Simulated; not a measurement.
A series of calculations on TiSb2

**1. Relaxation**

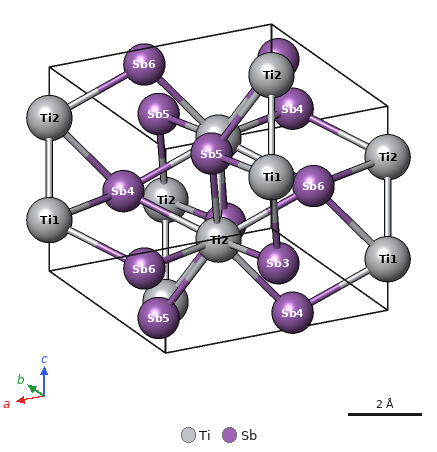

Crystalline TiSb2 (set up in I4/mcm), before the relaxation. The picture is a ball-and-stick view of the conventional cell (2 times the calculation's cell), seen from a free direction. Lengths and directions refer to the drawn axes.

Case: volume × 1.10, shape and atoms relaxed.

Computed with DFT r2SCAN, scalar-relativistic, plane waves, PAW.

Input
```yaml
crystal:
  lattice:
    - [-3.4438631827, 3.4438631827, 3.0161337659]
    - [3.4438631827, -3.4438631827, 3.0161337659]
    - [3.4438631827, 3.4438631827, -3.0161337659]
  atoms:
    - { symbol: Ti, position: [0.25, 0.25, 0.0] }
    - { symbol: Ti, position: [0.75, 0.75, 0.0] }
    - { symbol: Sb, position: [0.6514235497, 0.1514235497, 0.8028470993] }
    - { symbol: Sb, position: [0.1514235497, 0.3485764503, 0.5] }
    - { symbol: Sb, position: [0.3485764503, 0.8485764503, 0.1971529007] }
    - { symbol: Sb, position: [0.8485764503, 0.6514235497, 0.5] }
basis:
  ecutwfc: 500
kpoints:
  mp_grid: { grid: [8, 8, 8] }
hamiltonian:
  xc: r2scan
scf:
  occupations: { method: gaussian, width: 0.1 }
output:
  forces: true
  stress: true
  eigenvalues: true
  write_density: true
  write_potential: true
  elf: true
  volumetric_format: npy
relax:
  adjacent_minimum: "off"
  f_tol: 0.01
  max_steps: 30
  cell: { stress_tol: 0.1, fix: [volume] }
```

Run as
```bash
dft run input.yaml --threads 1 --pin off --max-ram 2560MiB --backend cpu --events-out ev --progress --plain --runs-dir out
```

What does the optimiser find from here?

Answer. The energy falls by 0.2 meV per atom in 2 accepted moves (3 points after the start). The largest force component goes from 0.026 to 0.0047 eV/Å. Pressure: −7.21 GPa at the start and −7.14 GPa at the end. The SCF was repeated once at an unchanged geometry on a basis and grid sized afresh for the cell, which shifted the energy by less than 0.05 meV per atom at most. The atoms keep their places relative to the cell (all moves are under 0.005 Å). The drawn cell changes at constant volume: a = b 6.888 → 6.873 Å (−0.2 %), c 6.032 → 6.058 Å (+0.4 %). Near-neighbour distances that change, for instance: Ti1–Ti2 3.016 → 3.029 Å, Sb3–Sb5 2.950 → 2.938 Å. The space group stays I4/mcm (No. 140).

Step by step:

```tsv
step	E − E(0), meV/atom	largest force component, eV/Å	pressure, GPa	note
0	0.00	0.0261	-7.21	
1	-0.11	0.0303	-7.12	
2	-0.16	0.0047	-7.14	
3	-0.16	0.0047	-7.14	same geometry, new basis
```

**2. Relaxation**

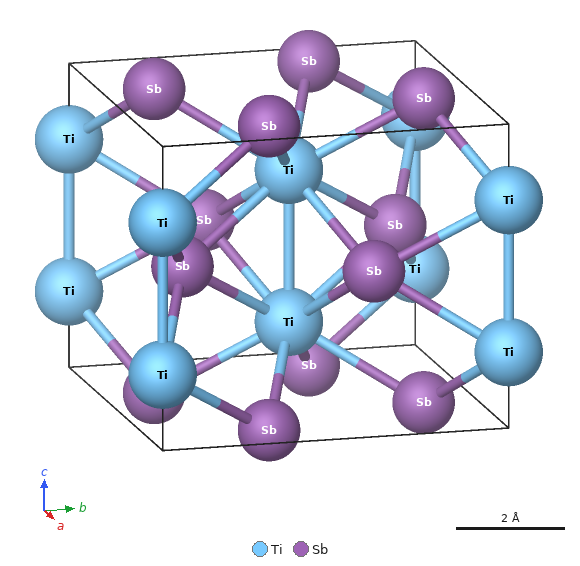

This is the input geometry for a relaxation of solid TiSb$_{2}$ (set up in I4/mcm). The picture is a ball-and-stick view of the conventional cell (2 times the calculation's cell), seen slightly off an axis. Lengths and directions refer to the drawn axes.

Computed with DFT r2SCAN, scalar-relativistic, plane waves, PAW.

The input:
```yaml
crystal:
  lattice:
    - [-3.33, 3.33, 2.909]
    - [3.33, -3.33, 2.909]
    - [3.33, 3.33, -2.909]
  atoms:
    - { symbol: Ti, position: [0.25, 0.25, 0.0] }
    - { symbol: Ti, position: [0.75, 0.75, 0.0] }
    - { symbol: Sb, position: [0.65156, 0.15156, 0.80312] }
    - { symbol: Sb, position: [0.15156, 0.34844, 0.5] }
    - { symbol: Sb, position: [0.34844, 0.84844, 0.19688] }
    - { symbol: Sb, position: [0.84844, 0.65156, 0.5] }
basis:
  ecutwfc: 500
kpoints:
  mp_grid: { grid: [8, 8, 8] }
hamiltonian:
  xc: r2scan
scf:
  occupations: { method: gaussian, width: 0.1 }
output:
  forces: true
  stress: true
  eigenvalues: true
relax:
  adjacent_minimum: "off"
  f_tol: 0.005
  max_steps: 80
  cell: { stress_tol: 0.05 }
```

Launched with:
```bash
dft run input.yaml --threads 1 --pin off --max-ram 2560MiB --backend cpu --events-out ev --progress --plain --runs-dir out
```

What does the optimiser find from here?

No atom moves by more than 0.005 Å relative to the cell. Cell: a = b 6.660 → 6.694 Å (+0.5 %), c 5.818 → 5.807 Å (−0.2 %). Volume +0.8 %. Near-neighbour distances that change, for instance: Sb3–Sb5 2.855 → 2.874 Å, Ti1–Sb3 2.919 → 2.928 Å, Ti1–Ti2 2.909 → 2.903 Å. The space group stays I4/mcm (No. 140). Over 1 accepted move (3 points after the start) the energy falls by 4.8 meV per cell of the calculation. Largest force component: 0.034 eV/Å at the start, 0.0026 eV/Å at the end. Pressure: 0.90 GPa at the start and 0.02 GPa at the end. The line search rejected the trial step at point 1 of the run, counted from 0. The SCF was repeated once at an unchanged geometry on a basis and grid sized afresh for the cell, which shifted the energy by 0.3 meV per cell of the calculation at most. The run took 3.1 min on 1 thread of Arm Neoverse V2, on a shared host, peak memory 1 GiB.

**3. A change**

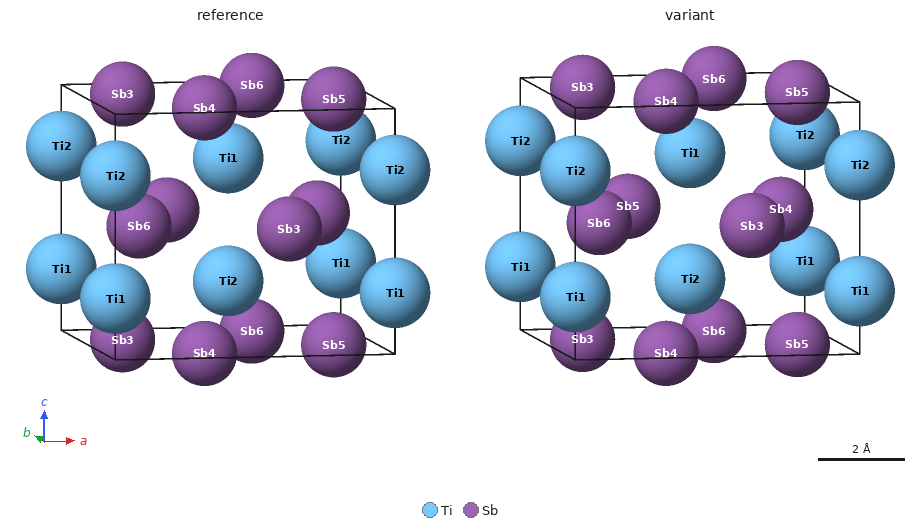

Left: crystalline TiSb₂ (set up in I4/mcm). Right: the same structure after one change, at the same scale. A spheres-only model of the conventional cell (2 times the calculation's cell), seen slightly off an axis. Lengths and directions refer to the drawn axes.

Theory: DFT r2SCAN, scalar-relativistic, plane waves, PAW. Settings: plane-wave cutoff 500 eV; k-point mesh 8 × 8 × 8; occupations gaussian; smearing width 0.1 eV; no spin polarisation.

### What was changed?

The volume is changed by +6.0 %. The cell's shape and the atoms are relaxed at that volume.

### How do the computed properties respond?

The volume changes by +6.0 %, with a = b 6.694 → 6.803 Å (+1.6 %), c 5.807 → 5.958 Å (+2.6 %). The atoms keep their places relative to the cell (all moves are under 0.005 Å). Among the bonded contacts that change: Ti–Ti 2.903 → 2.979 Å, Sb–Ti 2.928 → 2.984 Å, Sb–Sb 2.874 → 2.914 Å. The space group stays I4/mcm (No. 140). The energy rises by 20.2 meV per atom. The pressure goes from 0.0 to −4.7 GPa.
